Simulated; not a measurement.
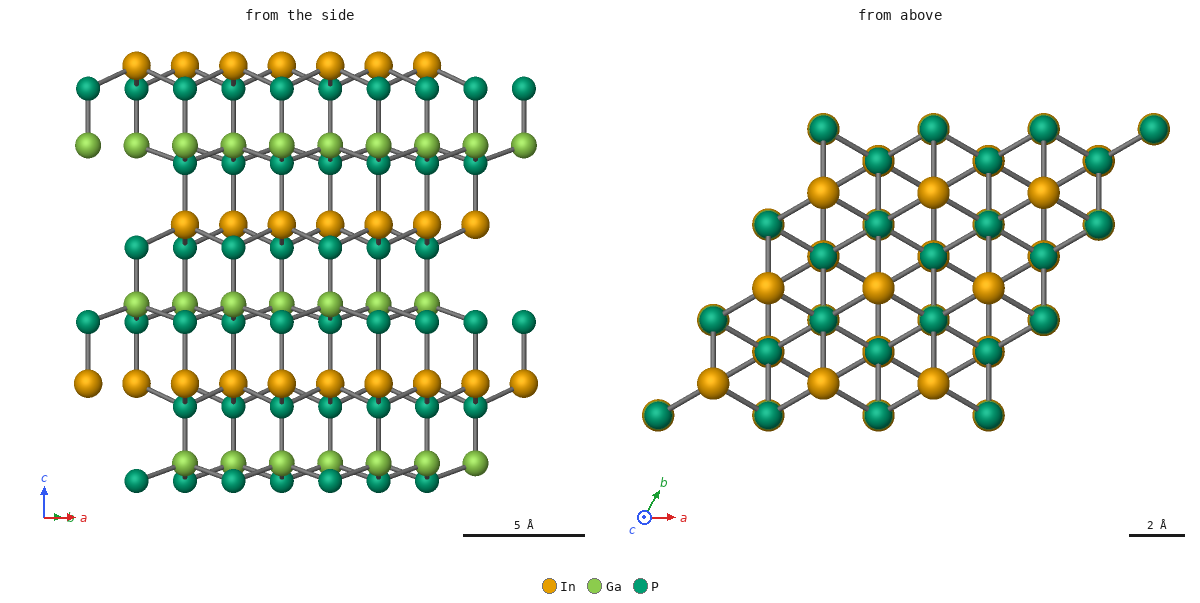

A ball-and-stick picture of a periodic slab, seen from the side and from above. The surface normal points up in side views; the vacuum is left out. 3×3 cells are drawn in the plane, with atoms at the edges repeated.

The cell holds 3 In, 3 Ga, 6 P.

**Which atoms form the outer planes?**

The top face ends in In, the bottom face in P. The faces differ, so the slab can carry a dipole.

**What is the slab's thickness, atom centre to atom centre?**

About 17 Å from the lowest to the highest atom.

**Count the planes and say what each contains, starting at the top.**

Twelve planes: In / P / Ga / P / In / P / Ga / P / In / P / Ga / P.

The cell started as a structure listed in the Materials Project. The crystal was then opened or pressed together across a cut. A calculation with the program used it as input.

At this level of theory the run's own cell isn't at rest (forces up to 0.7 eV/Å), so its distances can differ from those at equilibrium, the more so the softer the solid.

The r2SCAN single point behind this (12 atoms in its input) took 90 s of wall time on 2 threads of Arm Neoverse V2, with a peak memory of 1.3 GiB. The host was shared with other jobs. The program was a development build.
